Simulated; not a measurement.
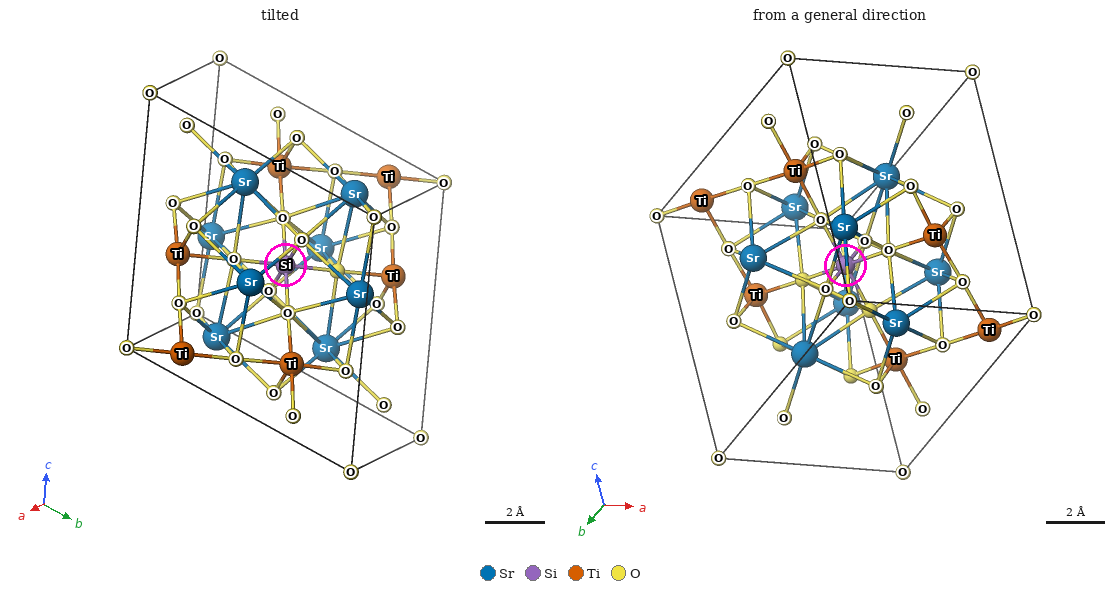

The crystal in a ball-and-stick representation, seen slightly off an axis and from a general direction. The frame is the supercell; atoms at its boundary are shown with their periodic copies. The host is SrTiO3, in a cell of 35 sites, and the cell is neutral. A ring marks the defect's site.

What kind of defect was put in?

Silicon on a titanium site (a substitutional impurity). It is bonded to six O in an octahedral arrangement at about 1.8 Å.

The atoms were relaxed in the host's cell with DFT PBEsol, scalar-relativistic, plane waves, PAW.

Run time: a run of the PBEsol relaxation behind this (35 atoms in its input) took 37 s of wall time on 8 threads of Arm Neoverse V2, with a peak memory of 2.1 GiB. The machine was shared, and the program was a development build.
